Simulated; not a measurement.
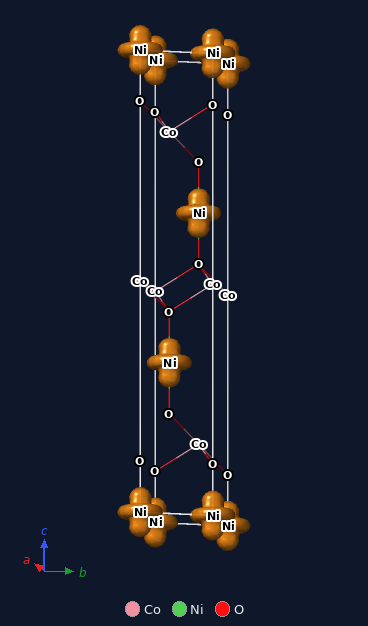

The picture shows: CoNiO2. Isosurfaces of the spin density (up minus down) at +0.1 (orange) and −0.1 e/Å³ (purple), seen at an oblique angle. Sticks mark near contacts.

Space group R-3m; Hubbard U of 3.32 eV on Co d and 6.2 eV on Ni d only; spin-polarised.

Theory: DFT PBE+U, scalar-relativistic, plane waves, PAW.

The density is the valence pseudo-density of a PAW calculation; it isn't the true density close to the nuclei.

```xyz
12
Lattice="2.8635 0.0000 0.0000 -1.4317 2.4798 0.0000 0.0000 0.0000 17.4616" Properties=species:S:1:pos:R:3 pbc="T T T"
Co    0.0000    1.6532    2.9103
Co    0.0000    0.0000    8.7308
Co    1.4317    0.8266   14.5513
Ni    0.0000    0.0000    0.0000
Ni    1.4317    0.8266    5.8205
Ni    0.0000    1.6532   11.6411
O     0.0000    0.0000    1.9309
O     1.4317    0.8266    7.7514
O     0.0000    1.6532   13.5720
O     1.4317    0.8266    3.8896
O     0.0000    1.6532    9.7102
O     0.0000    0.0000   15.5307
```

Q: Where is the spin, and how is it ordered?

A: The spin density sits on Ni: +0.8 μB (×3) in one cell of 12 atoms: parallel moments, as they must be, since the calculation's own cell holds one magnetic site. The cell of the calculation (4 atoms) carries 1.0 μB of net spin moment. Only one sign reaches the isovalue.

Cost: a run of the PBE+U cell relaxation behind this (4 atoms in its input) took 3 min of wall time on 2 threads of Arm Neoverse V2, with a peak memory of 1.8 GiB. Command: `dft run input.yaml --threads 2 --pin off --max-ram 5120MiB --backend cpu --events-out ev --progress --plain --runs-dir out`. The host was shared with other jobs. The program was a development build.
